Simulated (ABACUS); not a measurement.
**Run report: HgS, geometry relaxation (part 1 of 2)**

System: HgS (Fm-3m, 2 atoms in the cell).
Method: Kohn-Sham DFT of a periodic cell, AM05, SSSP 1.3 efficiency PBE, no spin polarisation (ABACUS 3.10.1).

The structure derives from a Materials Project entry.

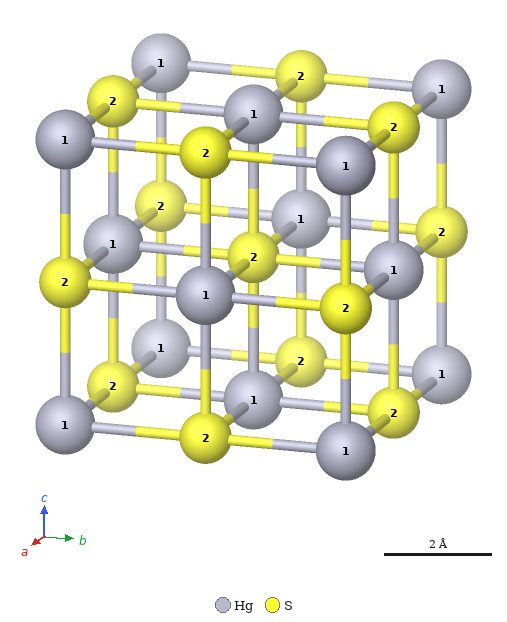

Fig. 1: The starting structure (ball-and-stick view of the cell 4 times as large as that of the calculation, set on its symmetry axes, seen slightly off an axis; atoms are numbered from 1 in the order of the input).

## Input file
```
INPUT_PARAMETERS
suffix              HgS
calculation         cell-relax
basis_type          pw
pseudo_dir          ./
latname             fcc
symmetry            1
dft_functional      GGA_X_AM05+GGA_C_AM05
ecutwfc             55
pseudo_rcut         10
nspin               1
nbands              17
ks_solver           dav
smearing_method     fd
smearing_sigma      0.00367493
scf_thr             1e-08
scf_nmax            100
mixing_type         broyden
mixing_beta         0.7
cal_force           1
cal_stress          1
ecutrho             440
relax_nmax          60
force_thr_ev        0.01
relax_method        cg
out_stru            1
stress_thr          1
kpar                4
```

## File STRU
```
ATOMIC_SPECIES
Hg 200.5920 Hg_ONCV_PBE-1.0.oncvpsp.upf
S 32.0600 s_pbe_v1.4.uspp.F.UPF

LATTICE_CONSTANT
10.5475630564

ATOMIC_POSITIONS
Direct

Hg
0.0
1
0.0000000000 0.0000000000 0.0000000000 1 1 1

S
0.0
1
0.5000000000 0.5000000000 0.5000000000 1 1 1
```

## File KPT
```
K_POINTS
0
Gamma
6 6 6 0 0 0
```

Hardware: 4 threads of Intel Xeon (Sapphire Rapids), 16 GiB of memory available, shared host.

Launch command:
```bash
OMP_NUM_THREADS=1 mpirun -np 4 abacus > log
```

## Output
```
ABACUS v3.10.1

               Atomic-orbital Based Ab-initio Computation at UStc

 ------------------------------------------------------------------------------------

 READING GENERAL INFORMATION
                           global_out_dir = OUT.HgS/
                           global_in_card = INPUT
                               pseudo_dir = ./
                              orbital_dir =
                                    DSIZE = 4
                                    GSIZE = 1

 READING UNITCELL INFORMATION
                                    ntype = 2
                  lattice constant (Bohr) = 10.5476
              lattice constant (Angstrom) = 5.58153

 READING ATOM TYPE 1
                               atom label = Hg
                      L=0, number of zeta = 1
                      L=1, number of zeta = 1
                      L=2, number of zeta = 1
             number of atom for this type = 1

 READING ATOM TYPE 2
                               atom label = S
                      L=0, number of zeta = 1
                      L=1, number of zeta = 1
                      L=2, number of zeta = 1
             number of atom for this type = 1

                        TOTAL ATOM NUMBER = 2
DIRECT COORDINATES
    atom                   x                   y                   z     mag                  vx                  vy                  vz
taud_Hg1            0.0000000000        0.0000000000        0.0000000000  0.0000        0.0000000000        0.0000000000        0.0000000000
taud_S1            0.5000000000        0.5000000000        0.5000000000  0.0000        0.0000000000        0.0000000000        0.0000000000

                          Volume (Bohr^3) = 293.357
                             Volume (A^3) = 43.471

 Lattice vectors: (Cartesian coordinate: in unit of a_0)
                 -0.5                  +0                +0.5
                   +0                +0.5                +0.5
                 -0.5                +0.5                  +0
 Reciprocal vectors: (Cartesian coordinate: in unit of 2 pi/a_0)
                   -1                  -1                  +1
                   +1                  +1                  +1
                   -1                  +1                  -1
 The esolver type has been set to : ksdft_pw

                PAO radial cut off (Bohr) = 10

 Read in pseudopotential file is Hg_ONCV_PBE-1.0.oncvpsp.upf
                     pseudopotential type = NC
          exchange-correlation functional = PBE
                 nonlocal core correction = 0
                        valence electrons = 20
                                     lmax = 3
                           number of zeta = 4
                     number of projectors = 8
                           L of projector = 0
                           L of projector = 0
                           L of projector = 1
                           L of projector = 1
                           L of projector = 2
                           L of projector = 2
                           L of projector = 3
                           L of projector = 3
 XC functional updated to : GGA_X_AM05+GGA_C_AM05
          exchange-correlation functional = GGA_X_AM05+GGA_C_AM05
                PAO radial cut off (Bohr) = 10

 Read in pseudopotential file is s_pbe_v1.4.uspp.F.UPF
                     pseudopotential type = US
          exchange-correlation functional = PBE
                 nonlocal core correction = 1
                        valence electrons = 6
                                     lmax = 2
                           number of zeta = 2
                     number of projectors = 6
                           L of projector = 0
                           L of projector = 0
                           L of projector = 1
                           L of projector = 1
                           L of projector = 2
                           L of projector = 2
 XC functional updated to : GGA_X_AM05+GGA_C_AM05
          exchange-correlation functional = GGA_X_AM05+GGA_C_AM05
     initial pseudo atomic orbital number = 14

 SETUP THE ELECTRONS NUMBER
            electron number of element Hg = 20
      total electron number of element Hg = 20
             electron number of element S = 6
       total electron number of element S = 6
            AUTOSET number of electrons:  = 26
                           occupied bands = 13
                                   NBANDS = 17
                                   NLOCAL = 18

%%%%%%%%%%%%%%%%%%%%%%%%%%%%%%%%%%%%%%%%%%%%%%%%%%%%%%%%%%%%%%%%%%%%%%%%%%%%%%%%%%%%%%%%%%%%%%%%%%%%%%%%%%
 Warning: the number of valence electrons in pseudopotential > 12 for Hg: [Xe] 4f14 5d10 6s2
 Pseudopotentials with additional electrons can yield (more) accurate outcomes, but may be less efficient.
 If you're confident that your chosen pseudopotential is appropriate, you can safely ignore this warning.
%%%%%%%%%%%%%%%%%%%%%%%%%%%%%%%%%%%%%%%%%%%%%%%%%%%%%%%%%%%%%%%%%%%%%%%%%%%%%%%%%%%%%%%%%%%%%%%%%%%%%%%%%%

 SETUP THE PLANE WAVE BASIS
 energy cutoff for charge/potential (unit:Ry) = 220
            fft grid for charge/potential = [ 36, 36, 36 ]
                        fft grid division = [ 1, 1, 1 ]
        big fft grid for charge/potential = [ 50, 50, 50 ]
                                     nbxx = 125000
                                     nrxx = 46656

 SETUP PLANE WAVES FOR CHARGE/POTENTIAL
                    number of plane waves = 16265
                         number of sticks = 847

 PARALLEL PW FOR CHARGE/POTENTIAL
     PROC   COLUMNS(POT)             PW
        1            847          16265
 --------------- sum -------------------
        1            847          16265
                            number of |g| = 209
                                  max |g| = 619
                                  min |g| = 0

 energy cutoff for dense charge/potential (unit:Ry) = 440
      fft grid for dense charge/potential = [ 50, 50, 50 ]
                                     nrxx = 125000

 SETUP PLANE WAVES FOR dense CHARGE/POTENTIAL
                    number of plane waves = 45671
                         number of sticks = 1675

 PARALLEL PW FOR dense CHARGE/POTENTIAL
     PROC   COLUMNS(POT)             PW
        1           1675          45671
 --------------- sum -------------------
        1           1675          45671
                            number of |g| = 416
                                  max |g| = 1236
                                  min |g| = 0

----------- Double Check Mixing Parameters Begin ------------
mixing_type: broyden
mixing_beta: 0.7
mixing_gg0: 1
mixing_gg0_min: 0.1
mixing_ndim: 8
----------- Double Check Mixing Parameters End ------------

 LATTICE VECTORS: (CARTESIAN COORDINATE: IN UNIT OF A0)
                 -0.5                  +0                +0.5
                   +0                +0.5                +0.5
                 -0.5                +0.5                  +0
                       right hand lattice = 1
                                   NORM_A = 0.707107
                                   NORM_B = 0.707107
                                   NORM_C = 0.707107
                           ALPHA (DEGREE) = 60
                           BETA  (DEGREE) = 60
                           GAMMA (DEGREE) = 60

 The lattice vectors have been changed (STRU_SIMPLE.cif)

(for optimal symmetric configuration:)
                             BRAVAIS TYPE = 3
                     BRAVAIS LATTICE NAME = 03. Cubic F (face-centered)
                                    ibrav = 3
                                    IBRAV = 3
                                  BRAVAIS = FACE CENTERED CUBIC
                       LATTICE CONSTANT A = 1
Original cell was already a primitive cell.
                        ROTATION MATRICES = 48
              PURE POINT GROUP OPERATIONS = 48
                   SPACE GROUP OPERATIONS = 48
                              POINT GROUP = O_h
               POINT GROUP IN SPACE GROUP = O_h

 SETUP K-POINTS
                                    nspin = 1
                   Input type of k points = Monkhorst-Pack(Gamma)
                                   nkstot = 216
                       right hand lattice = 1
(for reciprocal lattice: )
                             BRAVAIS TYPE = 2
                     BRAVAIS LATTICE NAME = 02. Cubic I (body-centered)
                                    ibrav = 2
                       right hand lattice = 1
(for k-lattice: )
                             BRAVAIS TYPE = 2
                     BRAVAIS LATTICE NAME = 02. Cubic I (body-centered)
                                    ibrav = 2
                       right hand lattice = 1
                        ROTATION MATRICES = 48
                               nkstot_ibz = 16
K-POINTS REDUCTION ACCORDING TO SYMMETRY
     IBZ    DIRECT_X    DIRECT_Y    DIRECT_Z  WEIGHT  ibz2bz
       1  0.00000000  0.00000000  0.00000000  0.0046       0
       2  0.16666667  0.16666667  0.16666667  0.0370       1
       3  0.33333333  0.33333333  0.33333333  0.0370       2
       4  0.50000000  0.50000000  0.50000000  0.0185       3
       5  0.16666667  0.16666667  0.00000000  0.0278       7
       6  0.33333333  0.33333333  0.16666667  0.1111       8
       7  0.50000000  0.50000000  0.33333333  0.1111       9
       8  0.50000000  0.33333333  0.33333333  0.1111      10
       9  0.33333333  0.16666667  0.16666667  0.0556      11
      10  0.33333333  0.33333333  0.00000000  0.0278      14
      11  0.50000000  0.50000000  0.16666667  0.1111      15
      12 -0.33333333  0.33333333  0.33333333  0.0556      16
      13  0.50000000  0.50000000  0.00000000  0.0139      21
      14  0.50000000  0.33333333  0.16666667  0.1111      51
      15  0.50000000  0.33333333 -0.33333333  0.1111      52
      16  0.50000000  0.33333333 -0.16666667  0.0556      58

                               nkstot now = 16
[... K-POINTS DIRECT COORDINATES: 16 rows ...]

           k-point number in this process = 4
       minimum distributed K point number = 4
[... stars of the k points ...]

[... K-POINTS CARTESIAN COORDINATES: 4 rows ...]

[... K-POINTS DIRECT COORDINATES: 4 rows ...]

 SETUP PLANE WAVES FOR WAVE FUNCTIONS
     energy cutoff for wavefunc (unit:Ry) = 55
              fft grid for wave functions = [ 36, 36, 36 ]
                    number of plane waves = 2445
                         number of sticks = 241

 PARALLEL PW FOR WAVE FUNCTIONS
     PROC   COLUMNS(POT)             PW
        1            241           2445
 --------------- sum -------------------
        1            241           2445

 SETUP NONLOCAL PSEUDOPOTENTIALS IN PLANE WAVE BASIS
 Hg non-local projectors:
 projector 1 L=0
 projector 2 L=0
 projector 3 L=1
 projector 4 L=1
 projector 5 L=2
 projector 6 L=2
 projector 7 L=3
 projector 8 L=3
 S non-local projectors:
 projector 1 L=0
 projector 2 L=0
 projector 3 L=1
 projector 4 L=1
 projector 5 L=2
 projector 6 L=2
      TOTAL NUMBER OF NONLOCAL PROJECTORS = 50

 Init Non-Local PseudoPotential table :
 Init Non-Local-Pseudopotential done.

                                     npwx = 2036

 Make real space PAO into reciprocal space.
       max mesh points in Pseudopotential = 1001
     dq(describe PAO in reciprocal space) = 0.01
                                    max q = 1491

 number of pseudo atomic orbitals for Hg is 4
WARNING: norm of atomic wavefunction # 3 of atomic type Hg is 0.999982, renormalized

 number of pseudo atomic orbitals for S is 2
WARNING: norm of atomic wavefunction # 2 of atomic type S is 0.999995, renormalized

 -------------------------------------------
 STEP OF RELAXATION : 1
 -------------------------------------------
                                 init_chg = atomic

 PW ALGORITHM --------------- ION=   1  ELEC=   1--------------------------------

 Notice: Threshold on eigenvalues was too large.
 hsover_error=0.26 > DRHO=0.121478
 Origin diag ethr = 0.01
 New diag ethr = 0.000467224

 Density error is 0.119364914064
                          Error Threshold = 0.00046722446017
----------------------------------------------------------
     Energy           Rydberg                 eV
----------------------------------------------------------
 E_KohnSham     -333.6760175055      -4539.8951240219
 E_Harris       -337.8077923605      -4596.1108049042
 E_Fermi        0.7431072289         10.1104925376
----------------------------------------------------------

 PW ALGORITHM --------------- ION=   1  ELEC=   2--------------------------------

 Density error is 0.0531679181588
                          Error Threshold = 0.000459095823322
----------------------------------------------------------
     Energy           Rydberg                 eV
----------------------------------------------------------
 E_KohnSham     -333.7112945675      -4540.3750930739
 E_Harris       -331.1919508107      -4506.0976627618
 E_Fermi        0.7685539155         10.4567124708
----------------------------------------------------------

 PW ALGORITHM --------------- ION=   1  ELEC=   3--------------------------------

 Density error is 0.000720354736214
                          Error Threshold = 0.000204491992918
----------------------------------------------------------
     Energy           Rydberg                 eV
----------------------------------------------------------
 E_KohnSham     -333.7225566192      -4540.5283211483
 E_Harris       -333.8184620444      -4541.8331814008
 E_Fermi        0.7547480416         10.2688739204
----------------------------------------------------------

 PW ALGORITHM --------------- ION=   1  ELEC=   4--------------------------------

 Density error is 0.000151855009436
                          Error Threshold = 2.77059513928e-06
----------------------------------------------------------
     Energy           Rydberg                 eV
----------------------------------------------------------
 E_KohnSham     -333.7227998878      -4540.5316309876
 E_Harris       -333.8084103636      -4541.6964212671
 E_Fermi        0.7558425945         10.2837660766
----------------------------------------------------------

 PW ALGORITHM --------------- ION=   1  ELEC=   5--------------------------------

 Density error is 1.7278464801e-05
                          Error Threshold = 5.84057728599e-07
----------------------------------------------------------
     Energy           Rydberg                 eV
----------------------------------------------------------
 E_KohnSham     -333.7228045785      -4540.5316948088
 E_Harris       -333.7481656311      -4540.8767496307
 E_Fermi        0.7551672526         10.2745775779
----------------------------------------------------------

 PW ALGORITHM --------------- ION=   1  ELEC=   6--------------------------------

 Density error is 1.34905910484e-05
                          Error Threshold = 6.64556338499e-08
```
